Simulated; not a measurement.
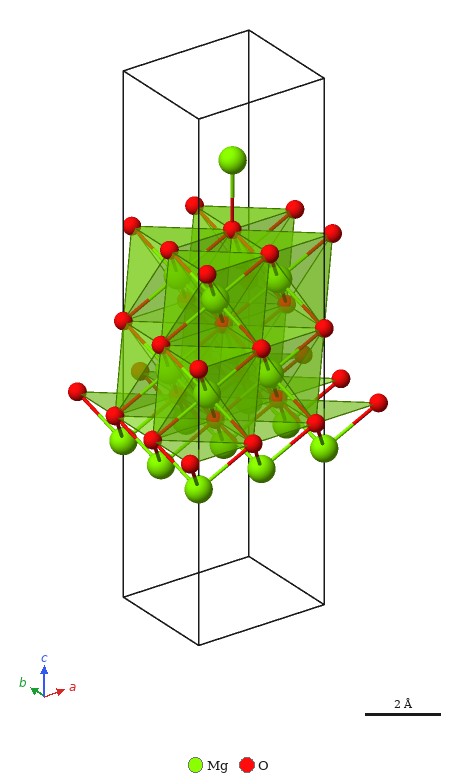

*The structure as given in the input (polyhedral view of the cell of the calculation, with the vacuum cut short, seen slightly off an axis; polyhedra are completed across the faces of the cell). An atom can appear more than once, as a periodic image.*

**Geometry relaxation, with input and output: Mg13O12 (part 1 of 2)**

Mg13O12 (slab, 25 atoms in the cell), computed with DFT PBE, scalar-relativistic, plane waves, PAW, PAW set soft_1, no spin polarisation.

The structure derives from an entry of the Crystallography Open Database. The input holds or restrains some coordinates. It belongs to a series of runs on one base structure; here: start relaxed.

**Input**
```yaml
crystal:
  lattice:
    - [5.446136, 0.0, 0.0]
    - [2.723068, 4.716492, 0.0]
    - [0.0, 0.0, 17.55844]
  atoms:
    - { symbol: Mg, position: [0.0, 0.0, 0.0569527] }
    - { symbol: O, position: [0.3333333, 0.8333333, 0.1202663] }
    - { symbol: Mg, position: [0.0, 0.5, 0.0569527] }
    - { symbol: O, position: [0.3333333, 0.3333333, 0.1202663] }
    - { symbol: Mg, position: [0.5, 0.0, 0.0569527] }
    - { symbol: O, position: [0.8333333, 0.8333333, 0.1202663] }
    - { symbol: Mg, position: [0.5, 0.5, 0.0569527] }
    - { symbol: O, position: [0.8333333, 0.3333333, 0.1202663] }
    - { symbol: Mg, position: [0.6666667, 0.6666667, 0.1835799] }
    - { symbol: O, position: [0.0, 0.5, 0.2468935] }
    - { symbol: Mg, position: [0.6666667, 0.1666667, 0.1835799] }
    - { symbol: O, position: [1.0, 0.0, 0.2468935] }
    - { symbol: Mg, position: [0.1666667, 0.6666667, 0.1835799] }
    - { symbol: O, position: [0.5, 0.5, 0.2468935] }
    - { symbol: Mg, position: [0.1666667, 0.1666667, 0.1835799] }
    - { symbol: O, position: [0.5, 0.0, 0.2468935] }
    - { symbol: Mg, position: [0.3333333, 0.3333333, 0.310207] }
    - { symbol: O, position: [0.6666667, 0.1666667, 0.3735206] }
    - { symbol: Mg, position: [0.3333333, 0.8333333, 0.310207] }
    - { symbol: O, position: [0.6666667, 0.6666667, 0.3735206] }
    - { symbol: Mg, position: [0.8333333, 0.3333333, 0.310207] }
    - { symbol: O, position: [0.1666667, 0.1666667, 0.3735206] }
    - { symbol: Mg, position: [0.8333333, 0.8333333, 0.310207] }
    - { symbol: O, position: [0.1666667, 0.6666667, 0.3735206] }
    - { symbol: Mg, position: [0.630431, 0.6005651, 0.4908431] }
basis:
  ecutwfc: 420.0
kpoints:
  mp_grid: { grid: [2, 2, 1] }
hamiltonian:
  xc: pbe
  pseudopotentials: { kind: paw, paw: { folder: soft_1 } }
scf:
  occupations: { method: fermi_dirac, width: 0.05 }
  lower_state_search: "off"
relax:
  f_tol: 0.08
  max_steps: 25
  adjacent_minimum: "off"
  constraints: [{ sites: [0, 1, 2, 3, 4, 5, 6, 7] }]
```

Run as:
```bash
dft run input.yaml --threads 2 --pin off --max-ram 5120MiB --backend cpu --events-out ev --progress --plain --runs-dir out
```

**Output**
```
Engine: dft, x86_64-unknown-linux-gnu
Pseudopotentials: kind: paw
Pseudopotential: Mg, paw, valence charge 10, recommended cutoff 420 eV (normal), [file]
Pseudopotential: O, paw, valence charge 6, recommended cutoff 420 eV (normal), [file]
Functional definition: PBE
  parameter kappa = 0.804
  parameter beta = 0.06672455060314922
  exchange = pbe_x(kappa = kappa, mu = beta*pi^2/3)
  correlation = pbe_c(beta = beta)
Crystal: 25 atoms, lattice volume = 451.018 Å³
Basis set: ecut = 420 eV, 8753 PW (Γ), exchange–correlation on 80×80×240 points (8 copies of the dense FFT grid, shifted against one another)
Bands: 126, of which v1, the nominal top of the filled ones, is band 101 counted from 1 (100 counted from 0)
Symmetry: 1 space group operations
Space group: P1 (ITA 1), of the structure as read, at distance tolerance 7.7e-5 Å
k-points: 4
Non-local potential: Mg, projectors of the file, l = 0: 3, l = 1: 2, l = 2: 1
Non-local potential: O, projectors of the file, l = 0: 2, l = 1: 2, l = 2: 1
PAW form: soft (Blöchl's): semilocal exchange-correlation on the pseudo side does not see the compensation charge
PAW one-centre angular grid: Mg, 110 points (default); XC on 64 Gauss nodes
PAW one-centre angular grid: O, 110 points (default); XC on 64 Gauss nodes
Initial density: superposition of atomic densities (neutral atoms: chi_scale 0, normalization atom)
Initial wavefunctions: pseudopotential atomic-orbital guess
Functional: x = pbe(κ = 0.804, μ = 0.2195149727645171), c = pbe(β = 0.06672455060314922)
SCF iter   1: F=—  HF=-31862.161622 eV  |F-HF|=—  |Δ(HF+E_count)|=         —  Δρ=1.38e-1  dr2=1.55e2  ethr=3.10e-3  ⟨swp⟩=10.5  Hψ=2809  notcnv=0  defer=39
preconditioner: auto → LDOS  [metal: Δε(μ)=0.000 eV  Ē_g=14.319 eV  σ=0.050 eV  W_gap=0.00  n_scr=96 (ndim 8)  ℏωp=15.0 eV  f_vac=0.449  D(μ)=15.00/eV (n_scr^D=108)  β→1.0]
SCF iter   2: F=—  HF=-32347.358596 eV  |F-HF|=—  |Δ(HF+E_count)|=    4.85e2  Δρ=4.89e-1  dr2=9.13e3  ethr=3.10e-3  ⟨swp⟩=16.5  Hψ=2819  notcnv=0  defer=76  recentre
SCF iter   3: F=—  HF=-31845.734313 eV  |F-HF|=—  |Δ(HF+E_count)|=    5.02e2  Δρ=9.10e-2  dr2=1.07e2  ethr=3.10e-3  ⟨swp⟩=9.5  Hψ=2621  notcnv=0  defer=60
SCF iter   4: F=—  HF=-31834.897084 eV  |F-HF|=—  |Δ(HF+E_count)|=    1.08e1  Δρ=4.34e-2  dr2=1.57e2  ethr=3.10e-3  ⟨swp⟩=6.8  Hψ=1171  notcnv=0  defer=72
SCF iter   5: F=—  HF=-31827.117958 eV  |F-HF|=—  |Δ(HF+E_count)|=    7.78e0  Δρ=3.09e-2  dr2=6.20e0  ethr=3.10e-3  ⟨swp⟩=7.5  Hψ=979  notcnv=0  defer=64
SCF iter   6: F=—  HF=-31825.935032 eV  |F-HF|=—  |Δ(HF+E_count)|=    1.18e0  Δρ=3.36e-2  dr2=1.18e1  ethr=3.07e-3  ⟨swp⟩=5.5  Hψ=922  notcnv=0  defer=60
SCF iter   7: F=—  HF=-31827.704306 eV  |F-HF|=—  |Δ(HF+E_count)|=    1.77e0  Δρ=2.52e-2  dr2=1.01e1  ethr=3.07e-3  ⟨swp⟩=5.8  Hψ=862  notcnv=0  defer=65
SCF iter   8: F=—  HF=-31826.643172 eV  |F-HF|=—  |Δ(HF+E_count)|=    1.06e0  Δρ=1.73e-2  dr2=6.34e0  ethr=3.07e-3  ⟨swp⟩=3.0  Hψ=574  notcnv=0  defer=65
SCF iter   9: F=—  HF=-31825.730027 eV  |F-HF|=—  |Δ(HF+E_count)|=   9.13e-1  Δρ=9.05e-3  dr2=1.85e0  ethr=3.07e-3  ⟨swp⟩=3.8  Hψ=698  notcnv=0  defer=58
SCF iter  10: F=—  HF=-31825.633925 eV  |F-HF|=—  |Δ(HF+E_count)|=   9.61e-2  Δρ=2.79e-3  dr2=1.69e-1  ethr=9.17e-4  ⟨swp⟩=3.8  Hψ=621  notcnv=0  defer=55
SCF iter  11: F=—  HF=-31825.616676 eV  |F-HF|=—  |Δ(HF+E_count)|=   1.72e-2  Δρ=1.20e-3  dr2=5.65e-2  ethr=8.34e-5  ⟨swp⟩=3.2  Hψ=818  notcnv=0  defer=55
SCF iter  12: F=—  HF=-31825.615773 eV  |F-HF|=—  |Δ(HF+E_count)|=   9.04e-4  Δρ=8.47e-4  dr2=5.25e-3  ethr=2.80e-5  ⟨swp⟩=4.0  Hψ=650  notcnv=0  defer=55
SCF iter  13: F=—  HF=-31825.615672 eV  |F-HF|=—  |Δ(HF+E_count)|=   1.01e-4  Δρ=5.13e-4  dr2=3.48e-3  ethr=2.60e-6  ⟨swp⟩=2.5  Hψ=730  notcnv=0  defer=55
SCF iter  14: F=—  HF=-31825.615470 eV  |F-HF|=—  |Δ(HF+E_count)|=   2.01e-4  Δρ=2.26e-4  dr2=9.03e-4  ethr=1.72e-6  ⟨swp⟩=2.0  Hψ=634  notcnv=0  defer=55
SCF iter  15: F=—  HF=-31825.615488 eV  |F-HF|=—  |Δ(HF+E_count)|=   1.78e-5  Δρ=2.98e-4  dr2=1.39e-3  ethr=4.47e-7  ⟨swp⟩=2.0  Hψ=612  notcnv=0  defer=55
SCF iter  16: F=—  HF=-31825.615458 eV  |F-HF|=—  |Δ(HF+E_count)|=   2.96e-5  Δρ=1.98e-4  dr2=6.17e-4  ethr=4.47e-7  ⟨swp⟩=1.5  Hψ=451  notcnv=0  defer=55
SCF iter  17: F=-31825.615407 eV  HF=-31825.615439 eV  |F-HF|=3.17e-5  |Δ(HF+E_count)|=   1.95e-5  Δρ=5.59e-5  dr2=3.72e-5  ethr=4.95e-8  ⟨swp⟩=3.5  Hψ=1679  notcnv=0
SCF 1 converged in 17 iterations: F = -31825.615407 eV  dr2 = 3.72e-5
  greatest PAW one-centre occupation: 1.000 electrons in one spin orbital (limit 2), on the Mg atom at site 8 (counted from 0), in its partial waves of l = 1
relax step   1: F+E_penalty+E_count = -31825.61540729 eV  Δ(F+E_penalty+E_count) = +0.000e0 eV  max|allowed force component| = 3.715e0 eV/Å  Δτ_max = 0.0000 Å  (17 SCF iters, dr2 threshold 1.00e-4 eV, accepted)
Initial density: handed on by an earlier stage of this run
Initial wavefunctions: those handed on with the density
iter 1 solved again at ethr=5.66e-4 eV; its pass at ethr=3.10e-3 eV (dr2=1.14e0 eV) is discarded
SCF iter   1: F=—  HF=-31829.027155 eV  |F-HF|=—  |Δ(HF+E_count)|=         —  Δρ=1.59e-2  dr2=1.15e0  ethr=5.66e-4  ⟨swp⟩=1.0  Hψ=2153  notcnv=0  defer=49
preconditioner: auto → LDOS  [metal: Δε(μ)=0.027 eV  Ē_g=13.268 eV  σ=0.050 eV  W_gap=0.13  n_scr=96 (ndim 8)  ℏωp=17.3 eV  f_vac=0.462  D(μ)=9.69/eV (n_scr^D=64)  β→1.0]
SCF iter   2: F=—  HF=-31829.164811 eV  |F-HF|=—  |Δ(HF+E_count)|=   1.38e-1  Δρ=3.77e-2  dr2=7.05e0  ethr=5.66e-4  ⟨swp⟩=3.2  Hψ=753  notcnv=0  defer=49  recentre
SCF iter   3: F=—  HF=-31828.832152 eV  |F-HF|=—  |Δ(HF+E_count)|=   3.33e-1  Δρ=1.03e-2  dr2=4.18e-1  ethr=5.66e-4  ⟨swp⟩=3.0  Hψ=856  notcnv=0  defer=55
SCF iter   4: F=—  HF=-31828.766227 eV  |F-HF|=—  |Δ(HF+E_count)|=   6.59e-2  Δρ=2.12e-3  dr2=2.86e-2  ethr=2.07e-4  ⟨swp⟩=2.2  Hψ=659  notcnv=0  defer=55
SCF iter   5: F=—  HF=-31828.766332 eV  |F-HF|=—  |Δ(HF+E_count)|=   1.05e-4  Δρ=9.37e-4  dr2=5.17e-3  ethr=1.42e-5  ⟨swp⟩=2.8  Hψ=674  notcnv=0  defer=55
SCF iter   6: F=—  HF=-31828.766599 eV  |F-HF|=—  |Δ(HF+E_count)|=   2.67e-4  Δρ=5.33e-4  dr2=1.17e-3  ethr=2.56e-6  ⟨swp⟩=2.0  Hψ=762  notcnv=0  defer=55
SCF iter   7: F=—  HF=-31828.766835 eV  |F-HF|=—  |Δ(HF+E_count)|=   2.35e-4  Δρ=3.34e-4  dr2=4.90e-4  ethr=5.81e-7  ⟨swp⟩=2.2  Hψ=691  notcnv=0  defer=55
SCF iter   8: F=—  HF=-31828.766851 eV  |F-HF|=—  |Δ(HF+E_count)|=   1.67e-5  Δρ=1.42e-4  dr2=1.00e-4  ethr=2.42e-7  ⟨swp⟩=2.8  Hψ=693  notcnv=0  defer=55
SCF iter   9: F=-31828.766857 eV  HF=-31828.766859 eV  |F-HF|=1.66e-6  |Δ(HF+E_count)|=   7.31e-6  Δρ=6.13e-5  dr2=2.19e-5  ethr=4.95e-8  ⟨swp⟩=3.0  Hψ=1706  notcnv=0
SCF 2 converged in 9 iterations: F = -31828.766857 eV  dr2 = 2.19e-5
  greatest PAW one-centre occupation: 1.000 electrons in one spin orbital (limit 2), on the Mg atom at site 12 (counted from 0), in its partial waves of l = 1
[...]
relax step   2: F+E_penalty+E_count = -31828.76685697 eV  Δ(F+E_penalty+E_count) = -3.151e0 eV  max|allowed force component| = 2.789e0 eV/Å  Δτ_max = 0.1926 Å  (9 SCF iters, dr2 threshold 1.00e-4 eV, accepted)
preconditioner: auto → LDOS  [insulator: Δε(μ)=0.204 eV  Ē_g=13.402 eV  σ=0.050 eV  W_gap=0.51  n_scr=96 (ndim 8)  ℏωp=17.3 eV  f_vac=0.464  D(μ)=6.76/eV (n_scr^D=38)  ε∞_Penn≈2.7  β→1.0]
relax step   3: F+E_penalty+E_count = -31830.69239438 eV  Δ(F+E_penalty+E_count) = -1.926e0 eV  max|allowed force component| = 1.828e0 eV/Å  Δτ_max = 0.1988 Å  (10 SCF iters, dr2 threshold 1.00e-4 eV, accepted)
preconditioner: auto → LDOS  [metal: Δε(μ)=0.054 eV  Ē_g=13.358 eV  σ=0.050 eV  W_gap=0.26  n_scr=96 (ndim 8)  ℏωp=17.3 eV  f_vac=0.464  D(μ)=6.05/eV (n_scr^D=38)  β→1.0]
relax step   4: F+E_penalty+E_count = -31831.98526954 eV  Δ(F+E_penalty+E_count) = -1.293e0 eV  max|allowed force component| = 2.102e0 eV/Å  Δτ_max = 0.1960 Å  (9 SCF iters, dr2 threshold 1.00e-4 eV, accepted)
preconditioner: auto → LDOS  [metal: Δε(μ)=0.064 eV  Ē_g=13.599 eV  σ=0.050 eV  W_gap=0.30  n_scr=96 (ndim 8)  ℏωp=17.3 eV  f_vac=0.464  D(μ)=6.47/eV (n_scr^D=38)  β→1.0]
relax step   5: F+E_penalty+E_count = -31832.95105755 eV  Δ(F+E_penalty+E_count) = -9.658e-1 eV  max|allowed force component| = 1.869e0 eV/Å  Δτ_max = 0.1953 Å  (9 SCF iters, dr2 threshold 1.00e-4 eV, accepted)
preconditioner: auto → LDOS  [metal: Δε(μ)=0.104 eV  Ē_g=13.735 eV  σ=0.050 eV  W_gap=0.48  n_scr=96 (ndim 8)  ℏωp=17.3 eV  f_vac=0.463  D(μ)=5.85/eV (n_scr^D=38)  β→1.0]
  greatest PAW one-centre occupation: 1.000 electrons in one spin orbital (limit 2), on the Mg atom at site 20 (counted from 0), in its partial waves of l = 1
relax step   6: F+E_penalty+E_count = -31833.65949422 eV  Δ(F+E_penalty+E_count) = -7.084e-1 eV  max|allowed force component| = 1.038e0 eV/Å  Δτ_max = 0.1963 Å  (9 SCF iters, dr2 threshold 1.00e-4 eV, accepted)
preconditioner: auto → LDOS  [metal: Δε(μ)=0.096 eV  Ē_g=13.617 eV  σ=0.050 eV  W_gap=0.44  n_scr=96 (ndim 8)  ℏωp=17.3 eV  f_vac=0.456  D(μ)=5.86/eV (n_scr^D=38)  β→1.0]
  greatest PAW one-centre occupation: 1.000 electrons in one spin orbital (limit 2), on the Mg atom at site 20 (counted from 0), in its partial waves of l = 0
relax step   7: F+E_penalty+E_count = -31834.19819791 eV  Δ(F+E_penalty+E_count) = -5.387e-1 eV  max|allowed force component| = 5.739e-1 eV/Å  Δτ_max = 0.1947 Å  (9 SCF iters, dr2 threshold 1.00e-4 eV, accepted)
preconditioner: auto → LDOS  [metal: Δε(μ)=0.195 eV  Ē_g=13.561 eV  σ=0.050 eV  W_gap=0.49  n_scr=96 (ndim 8)  ℏωp=17.3 eV  f_vac=0.451  D(μ)=7.44/eV (n_scr^D=50)  β→1.0]
relax step   8: F+E_penalty+E_count = -31834.38084697 eV  Δ(F+E_penalty+E_count) = -1.826e-1 eV  max|allowed force component| = 7.386e-2 eV/Å  Δτ_max = 0.2000 Å  (9 SCF iters, dr2 threshold 1.00e-4 eV, accepted)
preconditioner: auto → LDOS  [insulator: Δε(μ)=0.272 eV  Ē_g=13.618 eV  σ=0.050 eV  W_gap=0.68  n_scr=96 (ndim 8)  ℏωp=17.3 eV  f_vac=0.452  D(μ)=7.49/eV (n_scr^D=50)  ε∞_Penn≈2.6  β→1.0]
relax step   9: F+E_penalty+E_count = -31834.38086899 eV  Δ(F+E_penalty+E_count) = -2.203e-5 eV  max|allowed force component| = 7.445e-2 eV/Å  Δτ_max = 0.0000 Å  (7 SCF iters, accepted)
```

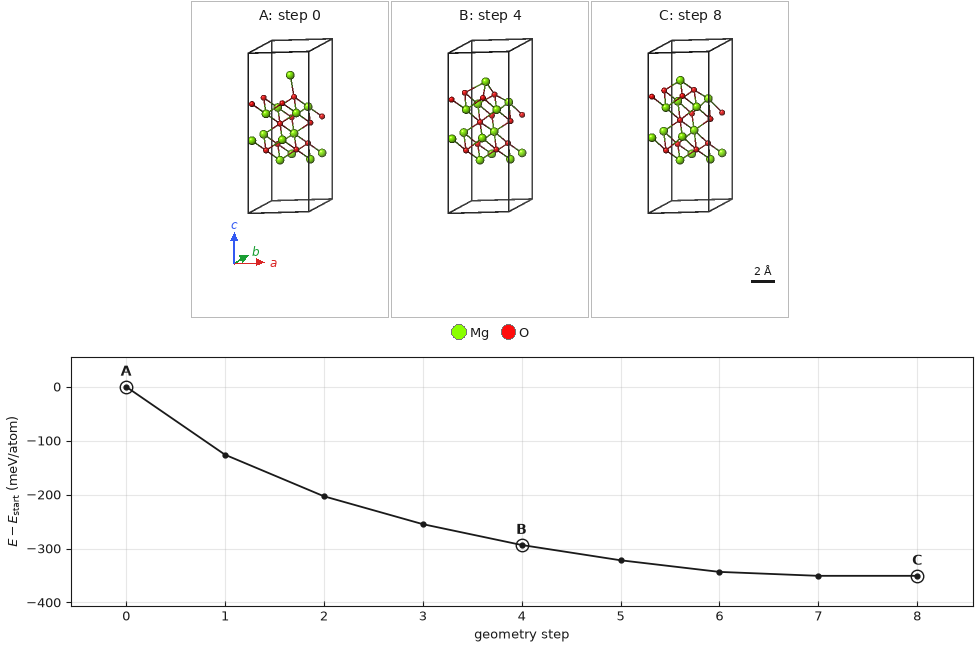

*Frames of the restrained relaxation (ball-and-stick view of the cell of the calculation, with the vacuum cut short (origin shifted), seen slightly off an axis) above the curves, on which the letters mark them (the first geometry is step 0 here and step 1 in the log).*

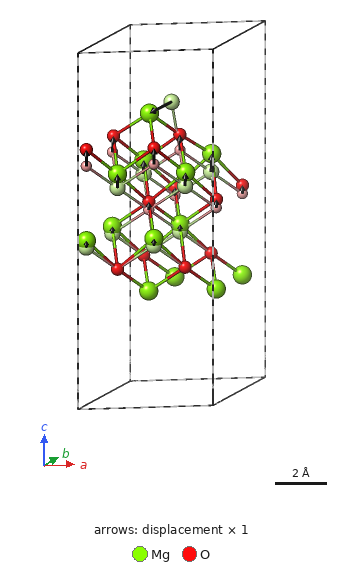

*Start (faint) and end (solid) with the displacements as black arrows, at true length (ball-and-stick view of the cell of the calculation, with the vacuum cut short (origin shifted), seen slightly off an axis).*

The atom that moves furthest is Mg25 (1.11 Å). By element the largest moves are Mg 1.11 Å, O 0.68 Å. The cell stays as it was. Among the contacts that change: O24–Mg25 3.137 → 1.882 Å, O18–Mg25 3.066 → 1.882 Å, O16–Mg23 1.925 → 2.189 Å, O10–Mg23 1.925 → 2.184 Å. New near contacts form: O18–Mg25 (3.07 → 1.88 Å), O24–Mg25 (3.14 → 1.88 Å). Among the angles that change: Mg23–O20–Mg25 138.4° → 176.9°, Mg19–O20–Mg25 119.7° → 92.2°, Mg21–O20–Mg25 116.2° → 92.0°. The energy falls by 351 meV per atom in 8 geometry steps. The largest force component left free by the constraints goes from 3.7 to 0.074 eV/Å. (Atoms are counted from 1 in the order of the input.)

```
Free energy (F): -31834.380869 eV
Harris-Foulkes:  -31834.380869 eV  (|F-HF|=1.46e-8)
Internal energy: -31834.319559 eV  (E = F + TS)
E sigma→0 (E₀):  -31834.350214 eV
Entropy (-TS):   -0.061310 eV (-2.452 meV/atom)
Fermi energy:    2.945136 eV
--- Per-component energies (eV) ---
  E_band       = -5180.971719
  E_kinetic    = 3026.166856
  E_local      = -146064.188627  (includes V_loc(G=0)·N_el)
  E_nonlocal   = 3165.286060
  E_hartree    = 68667.566541
  E_xc         = -1240.699106
  E_vxc        = -1590.355005  (∫ρ·V_xc dr)
  E_paw        = -5853.562195  (= ΣΔE_a)
  E_vpaw       = -1053.022205  (= ΣTr[D̂ρ^β])
  E_aug_tail   = 0.006489  (compensation charges beyond the density's cutoff)
[...]
  E_ewald      = 46465.104424
  E_smearing   = -0.061310  (= −TS)
  E_closure    = -0.000000  (closes the sum)
  Σ components = -31834.380869   (vs F -31834.380869, Δ=0.00e0)
--- Forces (eV/Å), atoms counted from 1 ---
  atom   1  Mg    -0.00041339    -0.00064138    -1.53067073
  atom   2  O      0.01424113     0.01957735     1.44991611
  atom   3  Mg    -0.00012406     0.00220806    -1.52890581
  atom   4  O      0.00241962     0.00016057     1.43924913
  atom   5  Mg     0.00165848    -0.00151355    -1.52979639
  atom   6  O      0.01681314     0.00672396     1.46342182
  atom   7  Mg     0.00258489     0.00158518    -1.50168525
  atom   8  O      0.02635243     0.00012750     1.45366021
  atom   9  Mg    -0.00531743    -0.00725130     0.03376110
  atom  10  O     -0.00175091     0.01461155    -0.02478284
  atom  11  Mg     0.00655710    -0.00416507     0.05451451
  atom  12  O     -0.00256123    -0.00460879    -0.03984650
  atom  13  Mg    -0.00371372     0.00738625     0.04772624
  atom  14  O      0.00785133     0.00197808    -0.03345472
  atom  15  Mg     0.00544528     0.00213128     0.07445191
  atom  16  O      0.00566498    -0.00318247    -0.01696298
  atom  17  Mg     0.01278989     0.00589884     0.03042603
  atom  18  O      0.00111954    -0.01254856     0.00073917
  atom  19  Mg    -0.00060956    -0.01471230     0.04606838
  atom  20  O      0.00853461     0.00122605     0.02493424
  atom  21  Mg    -0.00571361     0.00290357     0.06756320
  atom  22  O      0.01396228    -0.00059506     0.04952813
  atom  23  Mg    -0.03908346    -0.01412462    -0.00229478
  atom  24  O     -0.04129406     0.01718801    -0.03869233
  atom  25  Mg    -0.02538835    -0.02035401     0.01112975
  max |Σ_I F_I| component: 2.49e-5 eV/Å
```

Time and hardware: a run of the PBE relaxation behind this (25 atoms in its input) took 66 s (wall time) on 2 threads of Arm Neoverse V1, with a peak memory of 0.91 GiB. The host was shared, and the program was a development build.
